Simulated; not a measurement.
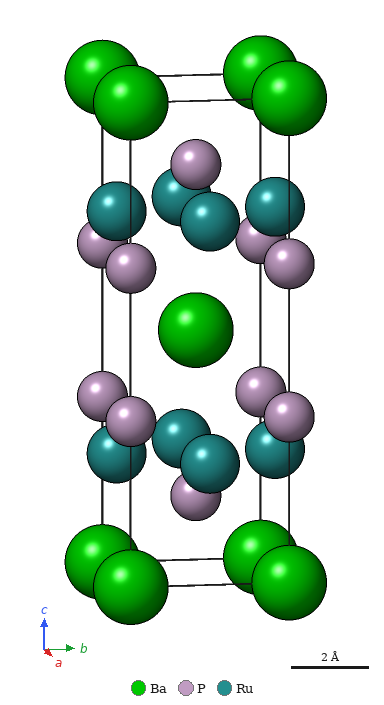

The image is a spheres-only drawing of a crystal, viewed slightly off an axis. The box is the conventional unit cell; atoms on or close to its faces, edges and corners are drawn wherever they repeat.

The box has a = 4.229 Å, b = 4.229 Å, c = 12.896 Å, α = 90.00°, β = 90.00°, γ = 90.00°.

Q: Read off the composition.

A: BaP₂Ru₂. The cell holds 2 Ba, 4 P, 4 Ru, counting shared atoms by their share.

Q: Which of the Bravais lattices applies?

A: Body-centred tetragonal.

Q: What is the Hermann-Mauguin symbol of the space group?

A: I4/mmm (No. 139), with Ba on 2a, P on 4e and Ru on 4d.

Q: Which textbook structure type do you recognise?

A: ThCr₂Si₂ type.

The structure was taken from a structure listed in the Materials Project. Earlier steps of the study may have refined or changed the cell and positions. It was set up as input for a calculation with the program.

The PBE single point behind this (5 atoms in its input) lasted 0.97 s of wall time on one thread (processor not recorded). The command was `dft run input.yaml --threads 1 --pin off --max-ram 1331MiB --backend cpu --events-out ev --progress --plain --runs-dir out`. The program was a development build.
